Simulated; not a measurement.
Zr₈O₁₅ (charge +1): field-gradient calculation (part 2 of 2)

Zr₈O₁₅ (defect cell, 23 atoms in the cell, total charge +1); DFT, PBE, plane waves, PAW, spin-polarised; cutoff 30 eV, 3×3×3 k-mesh, Fermi–Dirac smearing of 0.01 eV, collinear spins. The structure derives from an entry of the Crystallography Open Database. Some settings of this run were made unusual or wrong on purpose.

Geometry of the input (Å; fractional positions):
```
-0.8478  5.2023  5.2552
4.3009  0.0000  5.2552
5.1487  5.2023  0.0000
Zr 0.9862  0.2228  0.0534
Zr 0.4863  0.7228  0.5534
Zr 0.0534  0.2376  0.4862
Zr 0.5535  0.7375  0.9862
Zr 0.5138  0.2772  0.4465
Zr 0.0138  0.7772  0.9465
Zr 0.4465  0.2625  0.0137
Zr 0.9466  0.7624  0.5137
O  0.3930  0.0861  0.3629
O  0.8931  0.5861  0.8628
O  0.8628  0.1580  0.3930
O  0.3628  0.6579  0.8930
O  0.1069  0.4138  0.1371
O  0.6069  0.9138  0.6371
O  0.6371  0.3421  0.1069
O  0.1371  0.8420  0.6069
O  0.8042  0.5421  0.5273
O  0.0273  0.1264  0.8042
O  0.5273  0.6264  0.3042
O  0.1958  0.4579  0.4727
O  0.6958  0.9579  0.9727
O  0.4727  0.3736  0.6958
O  0.9727  0.8736  0.1958
```

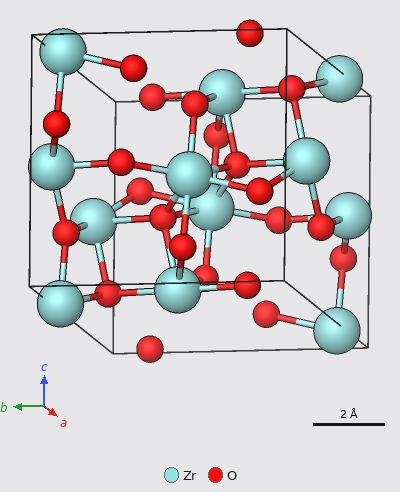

Figure 1. The input geometry (ball-and-stick view of the reduced cell, seen at an oblique angle).

**Output, continued**
```
--- Per-component energies (eV) ---
  E_band       = 782.857616
  E_kinetic    = 3236.912547
  E_local      = -212.046825  (includes V_loc(G=0)·N_el)
  E_nonlocal   = 202.466025
  E_hartree    = 145.144063
  E_xc         = -2088.361869
  E_vxc        = -2592.647187  (∫ρ·V_xc dr)
  E_paw        = -25096.848449  (= ΣΔE_a)
  E_vpaw       = -142.396318  (= ΣTr[D̂ρ^β])
  E_aug_tail   = 0.281208  (compensation charges beyond the density's cutoff)
  E_ewald      = -13452.600049
  E_smearing   = -0.001031  (= −TS)
  E_closure    = 0.000000  (closes the sum)
  E_deformation_potential = 19.934540  (in the stress; not in F)
  Σ components = -37265.054379   (vs F -37265.054379, Δ=0.00e0)
--- Forces (eV/Å), atoms counted from 1 ---
  atom   1  Zr   -35.94973030    40.46281827    64.46565905
  atom   2  Zr     5.30596903   -27.16921378    29.74499828
  atom   3  Zr   -10.80938645   -33.51087285   -27.08557314
  atom   4  Zr    64.95113995   -66.33511191    -6.71115782
  atom   5  Zr    -8.31699200    27.72162128   -28.45769931
  atom   6  Zr    -6.58804671    28.98487786   -33.69038090
  atom   7  Zr   -20.92707228     3.79260981   -45.69377725
  atom   8  Zr     7.27200410    27.84596274    29.58629319
  atom   9  O    -50.61384616    -0.37720546     4.02370990
  atom  10  O    -45.56795306     7.87639813    -0.45003723
  atom  11  O     43.38706011     5.30314231     2.11821977
  atom  12  O     46.98335932     9.84930641    -1.38683435
  atom  13  O     26.40057381    -1.80886536    -8.43304974
  atom  14  O     50.05808441    -2.48477381    -2.23334828
  atom  15  O    -47.56696730    -7.19211313     1.11228301
  atom  16  O    -46.79096898    -6.45975569    -0.20833027
  atom  17  O    -13.33158126    -6.92399307   -32.70565930
  atom  18  O     18.33716678    -3.45653773    32.30393103
  atom  19  O     10.07164210   -12.25070728    36.90168666
  atom  20  O     12.63219283     6.17653340    33.03071518
  atom  21  O     21.42020984    -8.41343747    18.34504473
  atom  22  O     -9.26476051    13.25261846   -37.22964425
  atom  23  O    -11.09182265     5.11679488   -27.34729107
  max |Σ_I F_I| component: 2.75e-4 eV/Å
--- Stress (GPa, compression-positive) ---
    -1303.249620      83.376701     131.532564
       83.376701   -1289.181619     -56.540809
      131.532564     -56.540809   -1290.197374
  P = ⅓ Tr σ = -1294.2095 GPa (-12942.095 kbar)
--- PAW observables at the nuclei: V_zz in 10²¹ V/m², potentials from the cell's mean, atoms counted from 1 ---
  atom   1  Zr V_zz =    -8.502082   η = 0.8343   by run symmetry: allowed   C_q = +36.1820 MHz
            electrostatic potential = -5825.724211 V   contact ρ = none   contact ρ_s (e/Å³): all electrons none: solve_failed, valence +0.000007
  atom   2  Zr V_zz =    +4.412127   η = 0.9010   by run symmetry: allowed   C_q = -18.7765 MHz
            electrostatic potential = -5820.635603 V   contact ρ = none   contact ρ_s (e/Å³): all electrons none: solve_failed, valence +0.000000
  atom   3  Zr V_zz =    +4.854315   η = 0.6163   by run symmetry: allowed   C_q = -20.6583 MHz
            electrostatic potential = -5820.967115 V   contact ρ = none   contact ρ_s (e/Å³): all electrons none: solve_failed, valence -0.000000
  atom   4  Zr V_zz =    -8.957313   η = 0.4534   by run symmetry: allowed   C_q = +38.1193 MHz
            electrostatic potential = -5825.521193 V   contact ρ = none   contact ρ_s (e/Å³): all electrons none: solve_failed, valence +0.000005
  atom   5  Zr V_zz =    +4.068390   η = 0.6223   by run symmetry: allowed   C_q = -17.3137 MHz
            electrostatic potential = -5820.739772 V   contact ρ = none   contact ρ_s (e/Å³): all electrons none: solve_failed, valence +0.000002
  atom   6  Zr V_zz =    +4.660119   η = 0.6708   by run symmetry: allowed   C_q = -19.8319 MHz
            electrostatic potential = -5820.986166 V   contact ρ = none   contact ρ_s (e/Å³): all electrons none: solve_failed, valence +0.000000
  atom   7  Zr V_zz =    -4.459351   η = 0.6440   by run symmetry: allowed   C_q = +18.9775 MHz
            electrostatic potential = -5825.915801 V   contact ρ = none   contact ρ_s (e/Å³): all electrons none: solve_failed, valence +0.000001
  atom   8  Zr V_zz =    +4.085093   η = 0.7871   by run symmetry: allowed   C_q = -17.3848 MHz
            electrostatic potential = -5820.782701 V   contact ρ = none   contact ρ_s (e/Å³): all electrons none: solve_failed, valence +0.000001
  atom   9  O  V_zz =    +1.201936   η = 0.7314   by run symmetry: allowed   C_q = -0.7434 MHz
            electrostatic potential = -537.168456 V   contact ρ = none   contact ρ_s (e/Å³): all electrons none: solve_failed, valence +0.000000
  atom  10  O  V_zz =    +1.207598   η = 0.5913   by run symmetry: allowed   C_q = -0.7469 MHz
            electrostatic potential = -537.157959 V   contact ρ = none   contact ρ_s (e/Å³): all electrons none: solve_failed, valence +0.000000
  atom  11  O  V_zz =    +1.210431   η = 0.4833   by run symmetry: allowed   C_q = -0.7487 MHz
            electrostatic potential = -537.079160 V   contact ρ = none   contact ρ_s (e/Å³): all electrons none: solve_failed, valence +0.000000
  atom  12  O  V_zz =    +1.152189   η = 0.7440   by run symmetry: allowed   C_q = -0.7127 MHz
            electrostatic potential = -536.961826 V   contact ρ = none   contact ρ_s (e/Å³): all electrons none: solve_failed, valence +0.000001
  atom  13  O  V_zz =    +1.350717   η = 0.8304   by run symmetry: allowed   C_q = -0.8354 MHz
            electrostatic potential = -539.298771 V   contact ρ = none   contact ρ_s (e/Å³): all electrons none: solve_failed, valence +0.000000
  atom  14  O  V_zz =    +1.209716   η = 0.7571   by run symmetry: allowed   C_q = -0.7482 MHz
            electrostatic potential = -536.842580 V   contact ρ = none   contact ρ_s (e/Å³): all electrons none: solve_failed, valence +0.000000
  atom  15  O  V_zz =    +1.164508   η = 0.7211   by run symmetry: allowed   C_q = -0.7203 MHz
            electrostatic potential = -537.160203 V   contact ρ = none   contact ρ_s (e/Å³): all electrons none: solve_failed, valence +0.000000
  atom  16  O  V_zz =    +1.226836   η = 0.6537   by run symmetry: allowed   C_q = -0.7588 MHz
            electrostatic potential = -536.360485 V   contact ρ = none   contact ρ_s (e/Å³): all electrons none: solve_failed, valence +0.000000
  atom  17  O  V_zz =    -3.689114   η = 0.8742   by run symmetry: allowed   C_q = +2.2818 MHz
            electrostatic potential = -537.690596 V   contact ρ = none   contact ρ_s (e/Å³): all electrons none: solve_failed, valence +0.000000
  atom  18  O  V_zz =    -3.573193   η = 0.8453   by run symmetry: allowed   C_q = +2.2101 MHz
            electrostatic potential = -537.844499 V   contact ρ = none   contact ρ_s (e/Å³): all electrons none: solve_failed, valence +0.000000
  atom  19  O  V_zz =    -3.541466   η = 0.8900   by run symmetry: allowed   C_q = +2.1905 MHz
            electrostatic potential = -538.185539 V   contact ρ = none   contact ρ_s (e/Å³): all electrons none: solve_failed, valence +0.000000
  atom  20  O  V_zz =    -3.699881   η = 0.8739   by run symmetry: allowed   C_q = +2.2885 MHz
            electrostatic potential = -537.627219 V   contact ρ = none   contact ρ_s (e/Å³): all electrons none: solve_failed, valence +0.000000
  atom  21  O  V_zz =    -3.372167   η = 0.8744   by run symmetry: allowed   C_q = +2.0858 MHz
            electrostatic potential = -540.025175 V   contact ρ = none   contact ρ_s (e/Å³): all electrons none: solve_failed, valence +0.000001
  atom  22  O  V_zz =    -3.534213   η = 0.8758   by run symmetry: allowed   C_q = +2.1860 MHz
            electrostatic potential = -538.271059 V   contact ρ = none   contact ρ_s (e/Å³): all electrons none: solve_failed, valence +0.000000
  atom  23  O  V_zz =    -3.619765   η = 0.9445   by run symmetry: allowed   C_q = +2.2389 MHz
            electrostatic potential = -538.185611 V   contact ρ = none   contact ρ_s (e/Å³): all electrons none: solve_failed, valence +0.000000
--- Band table (eV; the first three rows and the last of 28) ---
  k-point 0 ↑: bands = ["-57.7318", "-55.2064", "-54.6263", "-53.3387", "-51.0041", "-50.8904", "-48.6549", "-46.3922", "-18.6909", "-18.3822", "-17.6612", "-17.1635", "-16.8547", "-16.4270", "-16.0914", "-15.8255", "-15.2429", "-14.8901", "-14.3730", "-14.1807", "-13.7312", "-13.0110", "-12.7393", "-12.0950", "-11.6614", "-11.1465", "-10.3110", "-9.3116", "-8.8550", "-8.7699", "-8.2194", "-6.9498", "-6.6044", "-6.5068", "-6.0274", "-5.5732", "-5.1699", "-3.4152", "-2.4615", "-0.6275", "0.2184", "1.4779", "1.7911", "5.1098", "5.4868", "6.2718", "8.7116", "10.3674", "11.3353", "11.8385", "12.1857", "12.8669", "13.0082", "13.8023", "15.0802", "15.5180", "16.3613", "16.4919", "17.3420", "18.3580", "18.9517", "19.9586", "20.8885", "20.9851", "21.9234", "22.2360", "22.3452", "22.7233", "22.9616", "23.0758", "23.8568", "24.0356", "24.9952", "25.0947", "25.9505", "26.1245", "26.5531", "27.0514", "27.7866", "28.3367", "28.5916", "28.9412", "29.6253", "30.6654", "31.0396", "31.5105", "32.2649", "32.9039", "33.6467", "34.0887", "34.5395", "35.2269", "35.7619", "36.7479", "37.0210", "38.3932", "38.4075", "39.0383", "39.6410"]
  k-point 1 ↑: bands = ["-57.9393", "-53.8280", "-52.7031", "-49.9634", "-49.5167", "-48.5470", "-46.2270", "-44.6355", "-18.5826", "-17.8029", "-16.9650", "-16.2645", "-16.1059", "-15.7592", "-15.3530", "-14.8844", "-14.7661", "-14.4053", "-13.9270", "-13.3433", "-12.7229", "-12.0896", "-11.7503", "-11.1836", "-10.6106", "-9.4185", "-8.8055", "-8.7041", "-7.0694", "-6.6235", "-6.2208", "-5.4002", "-5.0323", "-4.3858", "-3.4599", "-3.2181", "-2.1752", "-1.6699", "-0.0546", "0.8235", "2.4275", "3.9492", "4.2043", "4.8214", "5.8028", "7.4451", "9.2978", "11.6088", "12.2256", "12.9128", "13.4886", "14.4298", "15.2729", "16.6612", "17.5855", "17.8424", "18.2152", "18.9957", "19.3185", "19.7182", "20.3434", "20.5457", "21.0955", "21.8307", "22.4912", "23.2059", "23.7060", "24.4030", "25.0239", "25.3368", "26.1796", "26.4093", "26.5805", "27.5370", "28.0241", "28.6172", "29.1925", "29.8032", "30.6897", "31.3505", "31.7928", "32.6177", "33.4642", "34.1159", "34.3462", "35.2146", "35.8637", "36.2625", "36.7884", "38.0894", "38.6810", "39.0799", "39.6579", "40.1257", "40.9407", "41.1288", "42.1975", "42.7866", "43.8887"]
  k-point 2 ↑: bands = ["-57.6039", "-54.9884", "-52.4119", "-52.2632", "-51.4312", "-48.8020", "-47.9110", "-46.8991", "-18.3038", "-17.4096", "-16.8916", "-16.6023", "-15.9774", "-15.8819", "-15.4665", "-15.3143", "-15.0307", "-14.8051", "-14.4372", "-14.2157", "-13.7450", "-13.0711", "-12.2403", "-11.5541", "-10.9857", "-10.4485", "-9.2511", "-9.2016", "-8.3511", "-7.1964", "-6.5889", "-6.1460", "-5.8262", "-5.4483", "-4.8489", "-4.1523", "-2.9348", "-2.1249", "-1.6765", "-0.0790", "0.2364", "1.6900", "1.9072", "2.5770", "3.7656", "5.4945", "7.8824", "10.3206", "10.7791", "12.1890", "12.9963", "14.0375", "14.2282", "14.9180", "15.5054", "16.3716", "17.1427", "18.0422", "18.5234", "18.9579", "19.3054", "20.2745", "20.3659", "21.0754", "21.8391", "22.5941", "22.8936", "23.7446", "23.8880", "24.3327", "24.7053", "25.0442", "25.1545", "25.8551", "26.2496", "26.5125", "26.9615", "27.6630", "28.3471", "29.4840", "29.5467", "30.3105", "30.7082", "31.6764", "32.1107", "32.9043", "34.1018", "34.7150", "35.4032", "35.6999", "36.3625", "37.1577", "38.3523", "38.6652", "38.8594", "39.3522", "40.0387", "40.8121", "41.0392"]
  k-point 13 ↓: bands = ["-56.4228", "-54.4947", "-53.4460", "-52.1947", "-50.6856", "-49.3151", "-48.1940", "-45.2989", "-18.0308", "-17.0128", "-16.7571", "-16.5774", "-16.4160", "-16.0729", "-15.4101", "-15.2160", "-14.8999", "-14.5783", "-14.0557", "-13.8494", "-13.4697", "-13.0984", "-12.5382", "-10.8241", "-10.5342", "-10.1709", "-9.5004", "-8.6367", "-8.4403", "-7.6008", "-6.8259", "-6.0205", "-5.4780", "-5.2867", "-4.4568", "-3.8964", "-3.1931", "-1.8337", "-1.5752", "-0.2458", "0.5469", "0.9616", "2.0378", "2.6462", "3.9092", "6.1902", "8.6031", "10.7479", "11.4305", "12.4927", "13.4661", "13.6786", "14.3945", "15.1960", "15.8572", "16.0896", "16.7438", "17.3796", "18.0835", "19.0227", "19.4648", "19.8871", "20.6666", "20.8826", "21.0714", "21.9960", "22.5544", "23.0472", "23.2796", "23.6711", "24.4231", "25.2974", "25.5945", "26.0056", "26.7389", "27.3541", "27.8790", "28.9795", "29.2272", "30.0645", "30.6817", "31.6286", "32.0354", "32.4518", "32.9972", "33.2019", "33.8722", "35.0348", "35.1155", "35.6808", "36.2232", "37.0285", "38.0767", "38.7304", "39.0246", "39.4271", "40.6389", "41.3540", "41.8607"]
--- Löwdin populations: 23 sites ---
  site symbol       q [e]    m [muB]
     0     Zr     13.5141     0.0000
     1     Zr     13.6751     0.0000
     2     Zr     13.6596     0.0000
     3     Zr     13.4566     0.0000
     4     Zr     13.6584     0.0000
     5     Zr     13.6623     0.0000
     6     Zr     13.7311     0.0000
     7     Zr     13.6734     0.0000
     8      O      5.0403     0.0000
     9      O      5.0588     0.0000
    10      O      5.0600     0.0000
    11      O      5.0517     0.0000
    12      O      5.0354     0.0000
    13      O      5.0552     0.0000
    14      O      5.1029     0.0000
    15      O      5.0812     0.0000
    16      O      5.1194     0.0000
    17      O      5.0534     0.0000
    18      O      5.0782     0.0000
    19      O      5.0991     0.0000
    20      O      5.0062     0.0000
    21      O      5.0303     0.0000
    22      O      5.0971     0.0000
  spilling = 0.000000 (of n_electrons = 185.000000)
```

**File populations.tsv**
```
# site	symbol	l	j	q_up	q_dn
# orbitals = lowdin
# n_electrons = 185.000000
# spilling = 0.000000
0	Zr	0_4S	-	0.949334	0.949334
0	Zr	0_5S	-	0.406668	0.406667
0	Zr	1_4P	-	2.373395	2.373395
0	Zr	2_4D	-	3.027676	3.027673
1	Zr	0_4S	-	0.936586	0.936586
1	Zr	0_5S	-	0.440076	0.440076
1	Zr	1_4P	-	2.249112	2.249112
1	Zr	2_4D	-	3.211795	3.211794
2	Zr	0_4S	-	0.936043	0.936043
2	Zr	0_5S	-	0.410886	0.410886
2	Zr	1_4P	-	2.253389	2.253389
2	Zr	2_4D	-	3.229498	3.229498
3	Zr	0_4S	-	0.947865	0.947865
3	Zr	0_5S	-	0.422468	0.422467
3	Zr	1_4P	-	2.369456	2.369456
3	Zr	2_4D	-	2.988495	2.988494
4	Zr	0_4S	-	0.937296	0.937296
4	Zr	0_5S	-	0.431456	0.431455
4	Zr	1_4P	-	2.253958	2.253958
4	Zr	2_4D	-	3.206508	3.206508
5	Zr	0_4S	-	0.936711	0.936711
5	Zr	0_5S	-	0.430686	0.430686
5	Zr	1_4P	-	2.253964	2.253964
5	Zr	2_4D	-	3.209778	3.209778
6	Zr	0_4S	-	0.941509	0.941509
6	Zr	0_5S	-	0.411597	0.411597
6	Zr	1_4P	-	2.324695	2.324695
6	Zr	2_4D	-	3.187770	3.187770
7	Zr	0_4S	-	0.936694	0.936694
7	Zr	0_5S	-	0.428638	0.428638
7	Zr	1_4P	-	2.253093	2.253092
7	Zr	2_4D	-	3.218299	3.218299
8	O	0_2S	-	0.762065	0.762065
8	O	1_2P	-	1.758100	1.758100
9	O	0_2S	-	0.759222	0.759222
9	O	1_2P	-	1.770178	1.770178
10	O	0_2S	-	0.756879	0.756879
10	O	1_2P	-	1.773118	1.773118
11	O	0_2S	-	0.769564	0.769564
11	O	1_2P	-	1.756301	1.756301
12	O	0_2S	-	0.758999	0.758999
12	O	1_2P	-	1.758710	1.758710
13	O	0_2S	-	0.761945	0.761945
13	O	1_2P	-	1.765671	1.765671
14	O	0_2S	-	0.769846	0.769846
14	O	1_2P	-	1.781588	1.781588
15	O	0_2S	-	0.762810	0.762810
15	O	1_2P	-	1.777772	1.777772
16	O	0_2S	-	0.737523	0.737523
16	O	1_2P	-	1.822191	1.822191
17	O	0_2S	-	0.739346	0.739346
17	O	1_2P	-	1.787339	1.787338
18	O	0_2S	-	0.736371	0.736371
18	O	1_2P	-	1.802748	1.802747
19	O	0_2S	-	0.738838	0.738838
19	O	1_2P	-	1.810718	1.810718
20	O	0_2S	-	0.738768	0.738767
20	O	1_2P	-	1.764309	1.764309
21	O	0_2S	-	0.737447	0.737447
21	O	1_2P	-	1.777710	1.777710
22	O	0_2S	-	0.739932	0.739932
22	O	1_2P	-	1.808606	1.808606
```

**Outcome**

| quantity | value |
| --- | --- |
| outcome | converged |
| electrons treated | 185 |
| free energy | −37265.0544 eV |
| Fermi energy | 38.342 eV |
| net moment of the cell | 0.00 μB |
| integrated absolute moment | 0.00 μB |
| pressure | −1294.21 GPa |
| field gradient V_zz (10²¹ V/m²) | Zr −8.50, Zr 4.41, Zr 4.85, Zr −8.96, Zr 4.07, Zr 4.66, Zr −4.46, Zr 4.09 (the first 8 of 23 sites) |
| largest force (length of the vector) | 93.081 eV/Å |
| wall time | 41 s |
| peak memory | 0.43 GiB |

The input was spoiled on purpose: a cutoff far too low (`basis.ecutwfc`). The plane-wave basis is far from complete, so energies, forces and above all the stress are wrong. The program still converged, but the numbers can't be taken as results for the intended system. The program warns: the cutoff is below the recommended one; the field gradients leave out spin–orbit coupling; some starting moments were not kept.

Hardware: one thread of Arm Neoverse V1. The host was shared, and the program was a development build.
